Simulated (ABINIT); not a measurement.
BN: geometry relaxation

- system: BN (2 atoms in the cell)
- method: Kohn-Sham DFT of a periodic cell, PBE, JTH PAW PBE v2.0, no spin polarisation (ABINIT 10.8.3)

The structure derives from a Materials Project entry. The geometry was changed: biaxial strain of 1 %.

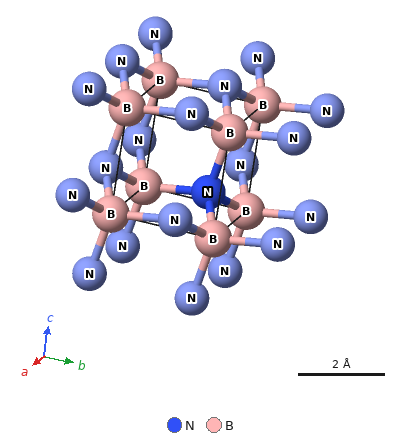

Fig. 1: The starting structure (ball-and-stick view of the reduced cell, seen slightly off an axis; neighbours outside the cell are drawn fainter). An atom can appear more than once, as a periodic image. Near neighbours in the periodic cell (some may lie outside the picture): N has 4 B at 1.58 Å; B has 4 N at 1.58 Å.

Input
```
pp_dirpath "./"
pseudos "N.GGA_PBE-JTH.xml, B.GGA_PBE-JTH.xml"

acell 3*1.0
rprim
     0.0000000000     3.4603361072     3.4260753537
     3.4603361072     0.0000000000     3.4260753537
     3.4603361072     3.4603361072     0.0000000000
ntypat 2
znucl 7 5
natom 2
typat 1 2
xcart
     0.9155655050     0.9155655050     0.9065005000
     0.0000000000     0.0000000000     0.0000000000 Angstrom
chkprim 0
chksymtnons 0
tolsym 1.0e-6

ecut 707.496042 eV
pawecutdg 48.0
pawxcdev 0
pawovlp -1

kptopt 1
ngkpt 8 8 8
nshiftk 1
shiftk 0.0 0.0 0.0

ixc 11

nband 8
occopt 3
tsmear 0.05 eV

nstep 100
tolvrs 1.0e-9

iomode 3
prtwf 0
prtden 0
prteig 0
prtebands 0
enunit 2

ionmov 22
ntime 60
tolmxf 5.0e-5
```

Launched with:
```bash
abinit run.abi > log 2>&1
```

Log
```
.Version 10.8.3 of ABINIT
 Symmetries : space group I-4 m 2 (#119); Bravais tI (body-center tetrag.)
================================================================================
 Values of the parameters that define the memory need of the present run
     intxc =       0    ionmov =      22      iscf =      17    lmnmax =       8
     lnmax =       4     mgfft =      24  mpssoang =       2    mqgrid =    3001
     natom =       2  nloc_mem =       2    nspden =       1   nspinor =       1
    nsppol =       1      nsym =       8    n1xccc =       1    ntypat =       2
    occopt =       3   xclevel =       2
       mpw =         533          nfft =       13824          nkpt =          59
 PAW method is used; the additional fine FFT grid is defined by:
   mgfftf=        32    nfftf =     32768
================================================================================
================================================================================

--------------------------------------------------------------------------------
------------- Echo of variables that govern the present computation ------------
--------------------------------------------------------------------------------
 -outvars: echo values of preprocessed input variables --------
            acell      1.0000000000E+00  1.0000000000E+00  1.0000000000E+00 Bohr
              amu      1.40067400E+01  1.08110000E+01
          chkprim           0
      chksymtnons           0
             ecut      2.60000000E+01 Hartree
           enunit           2
           ionmov          22
                       outvar_i_n : Printing only first  50 k-points.
              ixc          11
                       outvar_i_n : Printing only first  50 k-points.
         kptrlatt        8    0    0      0    8    0      0    0    8
          kptrlen      3.89559080E+01
            natom           2
            nband           8
            ngfft          24      24      24
          ngfftdg          32      32      32
             nkpt          59
            nstep         100
             nsym           8
            ntime          60
           ntypat           2
                       prtocc : prtvol=0, do not print more k-points.
           occopt           3
        pawecutdg      4.80000000E+01 Hartree
          pawovlp     -1.0000000000E+00
         pawxcdev           0
           prtden           0
        prtebands           0
           prteig           0
            prtwf           0
            rprim      0.0000000000E+00  3.4603361072E+00  3.4260753537E+00
                       3.4603361072E+00  0.0000000000E+00  3.4260753537E+00
                       3.4603361072E+00  3.4603361072E+00  0.0000000000E+00
          spgroup         119
           tolsym      1.00000000E-06
           tolvrs      1.00000000E-09
           tsmear      1.83746611E-03 Hartree
            typat      1  2
           useylm           1
                       outvars : Printing only first  50 k-points.
           xangst      9.1556550500E-01  9.1556550500E-01  9.0650050000E-01
                       6.2361002143E-10  6.2361002143E-10  6.0774265439E-10
            xcart      1.7301680548E+00  1.7301680548E+00  1.7130376780E+00
                       1.1784521499E-09  1.1784521499E-09  1.1484671718E-09
             xred      2.5000000017E-01  2.5000000017E-01  2.5000000017E-01
                       1.6760681731E-10  1.6760681731E-10  1.7295320731E-10
            znucl        7.00000    5.00000

================================================================================

 chkinp: Checking input parameters for consistency.

================================================================================
== DATASET  1 ==================================================================

--- !DatasetInfo
iteration_state: {dtset: 1, }
dimensions: {natom: 2, nkpt: 59, mband: 8, nsppol: 1, nspinor: 1, nspden: 1, mpw: 533, }
cutoff_energies: {ecut:  26.0, pawecutdg:  48.0, }
electrons: {nelect:   8.00000000E+00, charge:   0.00000000E+00, occopt:   3.00000000E+00, tsmear:   1.83746611E-03, }
meta: {optdriver: 0, ionmov: 22, optcell: 0, iscf: 17, paral_kgb: 0, }
...

 Exchange-correlation functional for the present dataset will be:
  GGA: Perdew-Burke-Ernzerhof functional - ixc=11
  J.P.Perdew, K.Burke, M.Ernzerhof, PRL 77, 3865 (1996)

 Real(R)+Recip(G) space primitive vectors, cartesian coordinates (Bohr,Bohr^-1):
 R(1)=  0.0000000  3.4603361  3.4260754  G(1)= -0.1444946  0.1444946  0.1459396
 R(2)=  3.4603361  0.0000000  3.4260754  G(2)=  0.1444946 -0.1444946  0.1459396
 R(3)=  3.4603361  3.4603361  0.0000000  G(3)=  0.1444946  0.1444946 -0.1459396
 Unit cell volume ucvol=  8.2047145E+01 bohr^3
 Angles (23,13,12)=  5.98356994E+01  5.98356994E+01  6.03286012E+01 degrees

 Coarse grid specifications (used for wave-functions):

 getcut: wavevector=  0.0000  0.0000  0.0000  ngfft=  24  24  24
         ecut(hartree)=     26.000   => boxcut(ratio)=   2.13661

 Fine grid specifications (used for densities):

 getcut: wavevector=  0.0000  0.0000  0.0000  ngfft=  32  32  32
         ecut(hartree)=     48.000   => boxcut(ratio)=   2.09667

--- Pseudopotential description ------------------------------------------------
- pspini: atom type   1  psp file is ./N.GGA_PBE-JTH.xml
 Pseudopotential format is: paw10
 basis_size (lnmax)=  4 (lmn_size=  8), orbitals=   0   0   1   1
 Spheres core radius: rc_sph= 1.20497474
 Shapefunction is SIN type: shapef(r)=[sin(pi*r/rshp)/(pi*r/rshp)]**2
 Radius for shape functions =  1.00243812
 Compensation charge density is not taken into account in XC energy/potential

- pspini: atom type   2  psp file is ./B.GGA_PBE-JTH.xml
 Pseudopotential format is: paw10
 basis_size (lnmax)=  4 (lmn_size=  8), orbitals=   0   0   1   1
 Spheres core radius: rc_sph= 1.70616958
 Shapefunction is SIN type: shapef(r)=[sin(pi*r/rshp)/(pi*r/rshp)]**2
 Radius for shape functions =  1.40269776
 Compensation charge density is not taken into account in XC energy/potential

   5.83076110E+01                                ecore*ucvol(ha*bohr**3)
--------------------------------------------------------------------------------

================================================================================

=== [ionmov=22] Limited-memory Broyden-Fletcher-Goldfarb-Shanno method
================================================================================

--- Iteration: ( 1/60) Internal Cycle: (1/1)
--------------------------------------------------------------------------------

---SELF-CONSISTENT-FIELD CONVERGENCE--------------------------------------------

--- !BeginCycle
iteration_state: {dtset: 1, itime: 1, icycle: 1, }
solver: {iscf: 17, nstep: 100, nline: 4, wfoptalg: 10, }
tolerances: {tolvrs: 1.00E-09, }
...

     iter   Etot(hartree)      deltaE(h)  residm     nres2
 ETOT  1  -12.985101698235    -1.299E+01 2.347E-01 1.836E+01
 ETOT  2  -12.980997334464     4.104E-03 1.572E-02 3.047E+00
 ETOT  3  -12.978397904859     2.599E-03 1.193E-03 3.042E-01
 ETOT  4  -12.978330761197     6.714E-05 3.827E-04 6.303E-03
 ETOT  5  -12.978348049919    -1.729E-05 5.570E-06 1.280E-03
 ETOT  6  -12.978350706963    -2.657E-06 2.188E-06 2.707E-05
 ETOT  7  -12.978350716323    -9.360E-09 2.358E-07 1.117E-06
 ETOT  8  -12.978350715499     8.242E-10 3.500E-08 1.165E-07
 ETOT  9  -12.978350715463     3.569E-11 9.452E-09 2.027E-09
 ETOT 10  -12.978350715462     1.782E-12 1.494E-09 8.862E-10

 At SCF step   10       nres2   =  8.86E-10 < tolvrs=  1.00E-09 =>converged.

 Cartesian components of stress tensor (hartree/bohr^3)
  sigma(1 1)=  3.22371221E-04  sigma(3 2)=  0.00000000E+00
  sigma(2 2)=  3.22371221E-04  sigma(3 1)=  0.00000000E+00
  sigma(3 3)=  1.23299698E-04  sigma(2 1)=  0.00000000E+00

--- !ResultsGS
iteration_state: {dtset: 1, itime: 1, icycle: 1, }
comment   : Summary of ground state results
lattice_vectors:
- [  0.0000000,   3.4603361,   3.4260754, ]
- [  3.4603361,   0.0000000,   3.4260754, ]
- [  3.4603361,   3.4603361,   0.0000000, ]
lattice_lengths: [   4.86949,    4.86949,    4.89365, ]
lattice_angles: [ 59.836,  59.836,  60.329, ] # degrees, (23, 13, 12)
lattice_volume:   8.2047145E+01
convergence: {deltae:  1.782E-12, res2:  8.862E-10, residm:  1.494E-09, diffor: null, }
etotal    :  -1.29783507E+01
entropy   :   0.00000000E+00
fermie    :   3.53827266E-01
cartesian_stress_tensor: # hartree/bohr^3
- [  3.22371221E-04,   0.00000000E+00,   0.00000000E+00, ]
- [  0.00000000E+00,   3.22371221E-04,   0.00000000E+00, ]
- [  0.00000000E+00,   0.00000000E+00,   1.23299698E-04, ]
pressure_GPa:  -7.5322E+00
xred      :
- [  2.5000E-01,   2.5000E-01,   2.5000E-01,  N]
- [  1.6761E-10,   1.6761E-10,   1.7295E-10,  B]
cartesian_forces: # hartree/bohr
- [  2.18853442E-29,  -5.10658032E-29,   1.98937779E-28, ]
- [ -2.18853442E-29,   5.10658032E-29,  -1.98937779E-28, ]
force_length_stats: {min:   2.06550053E-28, max:   2.06550053E-28, mean:   2.06550053E-28, }
...

 Integrated electronic density in atomic spheres:
 ------------------------------------------------
 Atom  Sphere_radius  Integrated_density
    1        1.20497          2.67432047
    2        1.70617          2.03245500

---OUTPUT-----------------------------------------------------------------------

 Cartesian coordinates (xcart) [bohr]
  1.73016805477845E+00  1.73016805477845E+00  1.71303767799847E+00
  1.17845214988001E-09  1.17845214988001E-09  1.14846717182306E-09
 Reduced coordinates (xred)
  2.50000000167607E-01  2.50000000167607E-01  2.50000000172953E-01
  1.67606817313981E-10  1.67606817313981E-10  1.72953207311366E-10
 Cartesian forces (fcart) [Ha/bohr]; max,rms= 1.98938E-28 1.19252E-28 (free atoms)
  2.18853442426135E-29 -5.10658032327648E-29  1.98937779163230E-28
 -2.18853442426135E-29  5.10658032327648E-29 -1.98937779163230E-28
 Gradient of E wrt nuclear positions in reduced coordinates (gred)
 -5.04870979341447E-28 -7.57306469012171E-28  1.00974195868290E-28
  5.04870979341447E-28  7.57306469012171E-28 -1.00974195868290E-28
 Total energy (etotal) [Ha]= -1.29783507154616E+01

 At Broyd/MD step   1, gradients are converged :
  max grad (force/stress) = 1.9894E-28 < tolmxf= 5.0000E-05 ha/bohr (free atoms)

================================================================================

 ----iterations are completed or convergence reached----

 Mean square residual over all n,k,spin=   89.841E-13; max=  14.943E-10
 reduced coordinates (array xred) for    2 atoms
       0.250000000168      0.250000000168      0.250000000173
       0.000000000168      0.000000000168      0.000000000173
 rms dE/dt=  9.6939E-28; max dE/dt=  0.0000E+00; dE/dt below (all hartree)
    1      -0.000000000000     -0.000000000000      0.000000000000
    2      -0.000000000000     -0.000000000000     -0.000000000000

 cartesian coordinates (angstrom) at end:
    1      0.91556550500000     0.91556550500000     0.90650050000000
    2      0.00000000062361     0.00000000062361     0.00000000060774

 cartesian forces (hartree/bohr) at end:
    1      0.00000000000000    -0.00000000000000     0.00000000000000
    2     -0.00000000000000     0.00000000000000    -0.00000000000000
 frms,max,avg= 1.1925173E-28 1.9893778E-28   0.000E+00  0.000E+00  0.000E+00 h/b

 cartesian forces (eV/Angstrom) at end:
    1      0.00000000000000    -0.00000000000000     0.00000000000000
    2     -0.00000000000000     0.00000000000000    -0.00000000000000
 frms,max,avg= 6.1321705E-27 1.0229792E-26   0.000E+00  0.000E+00  0.000E+00 e/A
 length scales=  1.000000000000  1.000000000000  1.000000000000 bohr
              =  0.529177210544  0.529177210544  0.529177210544 angstroms
 Fermi (or HOMO) energy (hartree) =   0.35383   Average Vxc (hartree)=  -0.46562
 Eigenvalues (hartree) for nkpt=  59  k points:
 kpt#   1, nband=  8, wtk=  0.00195, kpt=  0.0000  0.0000  0.0000 (reduced coord)
  -0.42719    0.30357    0.30357    0.30705    0.62143    0.62401    0.62401    0.66717
      occupation numbers for kpt#   1
   2.00000    2.00000    2.00000    2.00000    0.00000    0.00000    0.00000    0.00000
 prteigrs : prtvol=0 or 1, do not print more k-points.

 Fermi (or HOMO) energy (eV) =   9.62813   Average Vxc (eV)= -12.67020
 Eigenvalues (   eV  ) for nkpt=  59  k points:
 kpt#   1, nband=  8, wtk=  0.00195, kpt=  0.0000  0.0000  0.0000 (reduced coord)
 -11.62450    8.26043    8.26043    8.35525   16.90992   16.98028   16.98028   18.15469
 prteigrs : prtvol=0 or 1, do not print more k-points.

--- !EnergyTerms
iteration_state     : {dtset: 1, itime: 1, icycle: 1, }
comment             : Components of total free energy in Hartree
kinetic             :  7.88290092915012E+00
hartree             :  1.83754677490545E+00
xc                  : -3.89557393998911E+00
Ewald energy        : -1.30437936196275E+01
psp_core            :  7.10659837278357E-01
local_psp           : -7.85339808567073E+00
PAW spherical_terms :  1.38330213061249E+00
internal            : -1.29783559733409E+01
'-kT*entropy'       : -1.51674244264555E-15
total_energy        : -1.29783559733409E+01
total_energy_eV     : -3.53159057228414E+02
...

--- !EnergyTermsDC
iteration_state     : {dtset: 1, itime: 1, icycle: 1, }
comment             : '"Double-counting" decomposition of free energy'
band_energy         :  1.62869689303524E-01
Ewald energy        : -1.30437936196275E+01
psp_core            :  7.10659837278357E-01
xc_dc               : -1.04457497646238E+00
PAW spherical_terms :  2.36488354046367E-01
internal            : -1.29783507154616E+01
'-kT*entropy'       : -1.51674244264555E-15
total_energy_dc     : -1.29783507154616E+01
total_energy_dc_eV  : -3.53158914154229E+02
...

--- !EnergyTermsWithPAWCore
iteration_state     : {dtset: 1, itime: 1, icycle: 1, }
comment             : 'Components of total free energy, including PAW core contributions'
Total energy        : -7.96971098929913E+01
Total energy DC     : -7.96971046351120E+01
Total energy (eV)   : -2.16866883998658E+03
Total energy DC (eV): -2.16866869691240E+03
...

 Cartesian components of stress tensor (hartree/bohr^3)
  sigma(1 1)=  3.22371221E-04  sigma(3 2)=  0.00000000E+00
  sigma(2 2)=  3.22371221E-04  sigma(3 1)=  0.00000000E+00
  sigma(3 3)=  1.23299698E-04  sigma(2 1)=  0.00000000E+00

-Cartesian components of stress tensor (GPa)         [Pressure= -7.5322E+00 GPa]
- sigma(1 1)=  9.48448878E+00  sigma(3 2)=  0.00000000E+00
- sigma(2 2)=  9.48448878E+00  sigma(3 1)=  0.00000000E+00
- sigma(3 3)=  3.62760235E+00  sigma(2 1)=  0.00000000E+00

== END DATASET(S) ==============================================================
================================================================================

 -outvars: echo values of variables after computation  --------
            acell      1.0000000000E+00  1.0000000000E+00  1.0000000000E+00 Bohr
           etotal     -1.2978350715E+01
            fcart      2.1885344243E-29 -5.1065803233E-29  1.9893777916E-28
                      -2.1885344243E-29  5.1065803233E-29 -1.9893777916E-28
            rprim      0.0000000000E+00  3.4603361072E+00  3.4260753537E+00
                       3.4603361072E+00  0.0000000000E+00  3.4260753537E+00
                       3.4603361072E+00  3.4603361072E+00  0.0000000000E+00
           strten      3.2237122131E-04  3.2237122131E-04  1.2329969784E-04
                       0.0000000000E+00  0.0000000000E+00  0.0000000000E+00
           xangst      9.1556550500E-01  9.1556550500E-01  9.0650050000E-01
                       6.2361002143E-10  6.2361002143E-10  6.0774265439E-10
             xred      2.5000000017E-01  2.5000000017E-01  2.5000000017E-01
                       1.6760681731E-10  1.6760681731E-10  1.7295320731E-10
 Calculation completed.
```

Summary

```json
{"quantity": "outcome", "value": "converged"}
{"quantity": "space group (tolerance 0.01 Å)", "value": "I-4m2 (119)"}
{"quantity": "electrons treated", "value": "8"}
{"quantity": "free energy", "value": "−353.1589 eV"}
{"quantity": "Fermi energy", "value": "9.628 eV"}
{"quantity": "gap on the k-point mesh", "value": "4.25 eV"}
{"quantity": "pressure", "value": "−7.53 GPa"}
{"quantity": "final volume", "value": "12.16 Å³"}
{"quantity": "largest force (length of the vector)", "value": "under 0.001 eV/Å"}
{"quantity": "hardware", "value": "1 thread of Arm Neoverse V1, 24 GiB of memory available, shared host"}
{"quantity": "wall time", "value": "8.5 s"}
{"quantity": "peak memory", "value": "0.08 GiB"}
```
